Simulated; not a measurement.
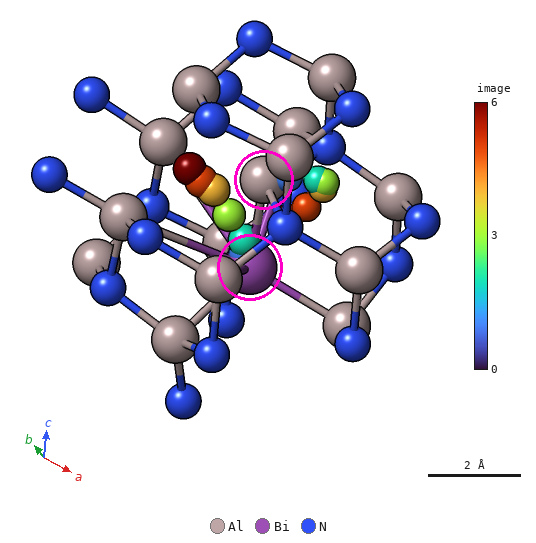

A nudged-elastic-band calculation for a defect cell of composition Al$_{16}$BiN$_{14}$ (31 atoms in the cell). Images are numbered from 0 (start) to 6 (end). The start is drawn whole; smaller spheres mark the moving atoms (Al, Bi) in the later images, joined by lines and coloured by the number of the image. A ball-and-stick model of the atoms within 4.4 Å of the middle of the path, seen slightly off an axis. The atoms that move most are ringed. Bonds to atoms that aren't drawn are left out.

Method: DFT PBE, scalar-relativistic, plane waves, PAW. Set-up: plane-wave cutoff 420 eV; k-point mesh 2 × 2 × 2; Gaussian smearing 0.02 eV; 5 movable images; climbing image.

Q: What moves, how far, and at what cost in energy?

A: The Bi atom travels furthest, 2.73 Å from end to end, along [−1 0 1], on a path that bends up to 0.25 Å away from the straight line. At the highest image its nearest neighbour (Al) is 2.54 Å away, against 2.41 Å at the start, and the surrounding atoms stand up to 1.30 Å off the mean of their end positions. The barrier is about 1.53 eV in both directions, with image 3 at the top; the ends have the same energy. The band converged in 13 iterations. The largest component of the band force went from 76 to 0.034 eV/Å. The climbing image converged on the top of the path. Its curvatures weren't checked.

Limits of the set-up: the cell has an odd number of electrons but was run without spin polarisation; the k-point mesh may be coarse for a cell with partly filled bands; the periodic images lie only 7.6 Å apart, so the values are limited by the cell's size.

The run took 5.7 min on 4 threads of Arm Neoverse V2 (shared host), peak memory 1.8 GiB.
